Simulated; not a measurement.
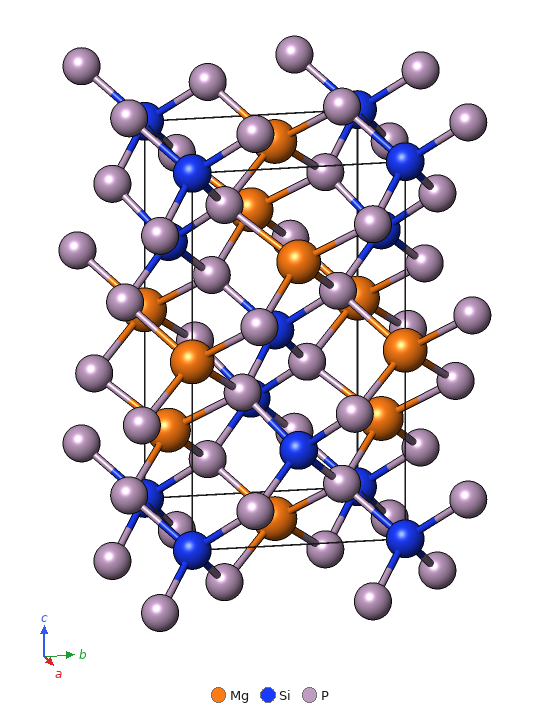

The figure gives a ball-and-stick picture of the atoms, viewed slightly off an axis. Thin lines show the conventional unit cell, with boundary atoms drawn in all their periodic places. Outside the box, the atoms bonded to those within are drawn.

MgSiP₂, chalcopyrite, space group I-42d (No. 122), a = 5.720 Å, b = 5.720 Å, c = 10.199 Å, α = 90.00°, β = 90.00°, γ = 90.00°. The starting point was a structure listed in the Materials Project. Earlier steps of the study may have refined or changed the cell and positions. It was the input of a calculation with the program.

This one geometry was computed with an electronic-structure code (DFT, plane waves, PAW) at six levels of theory: r2SCAN, PBE, PBE0, r2SCAN0, LDA and HSE06. It was relaxed beforehand with r2SCAN.

Q: Which level gives the highest pressure at this volume, and what does that say about its equilibrium volume?

A: Highest: PBE (1.3 GPa), which points to the largest equilibrium volume. Lowest, with the smallest volume: LDA (-2.1 GPa). Levels within 0.5 GPa of each other can't be told apart.

Q: How does the band gap change with the level of theory?

A: LDA: a gap of 1.22 eV, direct; PBE: a gap of 1.35 eV, direct; r2SCAN: a gap of 1.62 eV, direct; HSE06: a gap of 2.00 eV, direct; PBE0: a gap of 2.67 eV, direct; r2SCAN0: a gap of 2.82 eV, direct.

Q: Collect the results in a table.

A:
| level | cutoff (eV) | k-mesh of the run's cell | gap (eV) | pressure (GPa) |
| --- | --- | --- | --- | --- |
| r2SCAN | 500 | 6×6×6 | 1.62 | 0.0 |
| PBE | 420 | 6×6×6 | 1.35 | 1.3 |
| PBE0 | 420 | 4×4×4 | 2.67 | -0.4 |
| r2SCAN0 | 500 | 4×4×4 | 2.82 | -0.9 |
| LDA | 420 | 6×6×6 | 1.22 | -2.1 |
| HSE06 | 420 | 4×4×4 | 2.00 | -0.2 |

Gaps are taken on the k-mesh, the band path or extra points of each run.

Wall time of the runs with 8 atoms in the input: LDA single point, 6.8 s on 2 threads; PBE band structure, 13 s on 2 threads; r2SCAN single point, 14 s on 2 threads; PBE0 single point, 49 s on one NVIDIA H100 GPU, with 2 threads; HSE06 single point, 51 s on one NVIDIA H100 GPU, with 2 threads; r2SCAN0 single point, 96 s on one NVIDIA H100 GPU, with 2 threads. They ran on 2 threads of AMD EPYC 7R13 (Zen 3), plus one NVIDIA H100 GPU for 3 of the runs. The times give a sense of scale, and aren't a controlled comparison. The hosts were shared with other jobs. The program was a development build.
